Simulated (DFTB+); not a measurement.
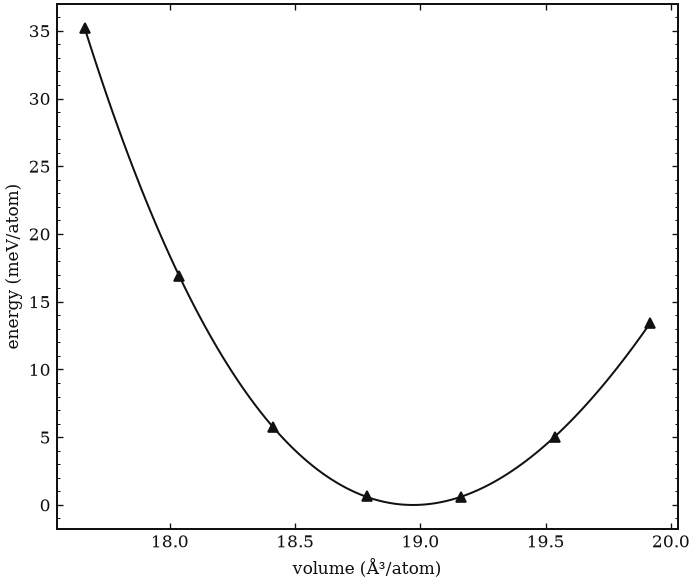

The picture above shows the energy against volume.

Method: tight-binding or semiempirical theory, no spin polarisation; energies at scaled volumes of the given cell, shape and fractions fixed, counted from the fit's minimum, third-order Birch-Murnaghan fit (DFTB+ 25.1). Level: GFN1-xTB.

> For which of these solids was it computed?
A. Ta, Fm-3m (No. 225)
B. Rh, Fm-3m (No. 225)
C. Sc, P6_3/mmc (No. 194)

A, Ta: energy from 0.61 meV/atom to 35.21 meV/atom, V0 18.97 Å³/atom, B0 104 GPa. The others give: Rh, energy from 0 meV/atom to 110 meV/atom, V0 14.29 Å³/atom, B0 194 GPa; Sc, energy from 0.21 meV/atom to 18.64 meV/atom, V0 25.3 Å³/atom, B0 42.4 GPa.

For Rh, limits of the calculation: older periodic electrostatics.

For Sc, limits of the calculation: older periodic electrostatics; the atomic fractions, and in a volume scan the shape, are frozen while scaling, which makes layered, chain and framework solids too stiff.

For Ta, limits of the calculation: older periodic electrostatics.

Run times: 24 timed runs behind this took 1.5 to 24 s of wall time each (median 2.8 s), on one thread of various AMD EPYC and Intel Xeon processors. Launch command: `dftb+ > dftb.out`. The hosts were shared, so the times are rough.
